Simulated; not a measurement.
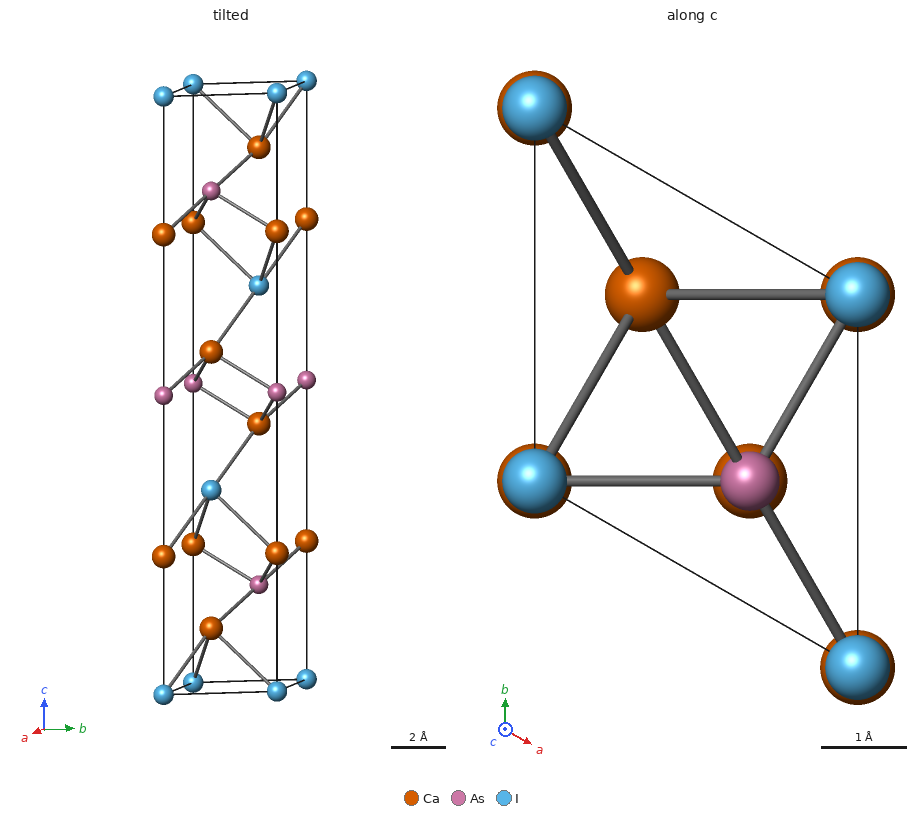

An orthographic ball-and-stick view of the structure, slightly off an axis and along the c axis. Thin lines show the conventional unit cell, with boundary atoms drawn in all their periodic places.

Ca2AsI, space group R-3m (No. 166), a = 4.400 Å, b = 4.400 Å, c = 22.510 Å, α = 90.00°, β = 90.00°, γ = 120.00°. The starting point was a structure as deposited in the Crystallography Open Database. Earlier steps of the study may have refined or changed the cell and positions. A calculation with the program used it as input.

This one geometry was computed with an electronic-structure code (DFT, plane waves, PAW) at four levels of theory: PBE, r2SCAN, PBEsol and PBE with spin-orbit coupling.

### Which level gives the highest pressure at this volume, and what does that say about its equilibrium volume?

Highest: PBE (0.0 GPa), r2SCAN (-0.5 GPa) and PBE with spin-orbit coupling (0.0 GPa), which points to the largest equilibrium volume. Lowest, with the smallest volume: PBEsol (-1.7 GPa). Levels within 0.5 GPa of each other can't be told apart.

### How does the band gap change with the level of theory?

PBE with spin-orbit coupling: a gap of 1.48 eV, indirect; PBEsol: a gap of 1.51 eV, indirect; PBE: a gap of 1.57 eV, indirect; r2SCAN: a gap of 1.91 eV, indirect.

### Collect the results in a table.

| level | cutoff (eV) | k-mesh of the run's cell | gap (eV) | pressure (GPa) |
| --- | --- | --- | --- | --- |
| PBE | 420 | 6×6×6 | 1.57 | 0.0 |
| r2SCAN | 500 | 6×6×6 | 1.91 | -0.5 |
| PBEsol | 420 | 6×6×6 | 1.51 | -1.7 |
| PBE with spin-orbit coupling | 420 | 6×6×6 | 1.48 | 0.0 |

Gaps are taken on the k-mesh, the band path or extra points of each run.

Wall time of the runs with 4 atoms in the input: PBEsol single point, 58 s; PBE single point, 58 s; r2SCAN single point, 92 s; PBE single point with spin-orbit coupling, 3.6 min. They ran on one thread of Arm Neoverse V1. Launch command: `dft run input.yaml --threads 1 --pin off --max-ram 2560MiB --backend cpu --events-out ev --progress --plain --runs-dir out`. Each time covers all that its run computed. The hosts were shared with other jobs. The program was a development build.
